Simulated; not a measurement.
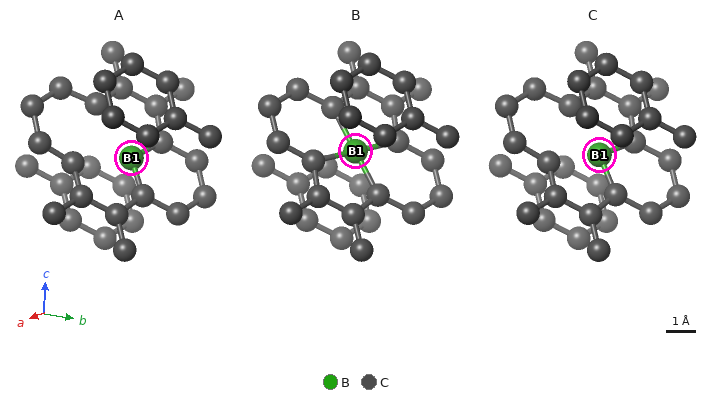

3 geometries from a converged minimum-energy path of a defect cell of composition BC30 (31 atoms in the cell), shuffled. A ball-and-stick model of the atoms within 4.1 Å of the middle of the path, seen slightly off an axis. The moving atom is ringed, with any periodic copies. Bonds to atoms that aren't drawn are left out.

Level of theory: DFT PBE+D3(BJ), scalar-relativistic, plane waves, PAW. Set-up: plane-wave cutoff 420 eV; k-point mesh 2 × 2 × 2; Gaussian smearing 0.02 eV; spin collinear; 3 movable images; climbing image.

Q: One of them is the converged climbing image. Which?

A: B. In order along the path, whose images run from 0 to 4: B (image 2, +0.52 eV), C (image 3, +0.23 eV), A (image 4, 0.00 eV). The B atom travels furthest, 1.05 Å from end to end, along [−1 2 −1], on a straight line. At the highest image its nearest neighbour (C) is 1.81 Å away, against 1.52 Å at the start, and the surrounding atoms stand up to 0.09 Å off the mean of their end positions. Breaking: 2 B–C (1.52 → 2.30–2.31 Å). Forming: 2 B–C (2.30–2.31 → 1.52 Å).

Limits of the set-up: the k-point mesh may be coarse for a cell with partly filled bands; the periodic images lie only 6.6 Å apart, so the values are limited by the cell's size.

Cost: 4 min on 4 threads of Arm Neoverse V2, on a shared host, peak memory 1.6 GiB.
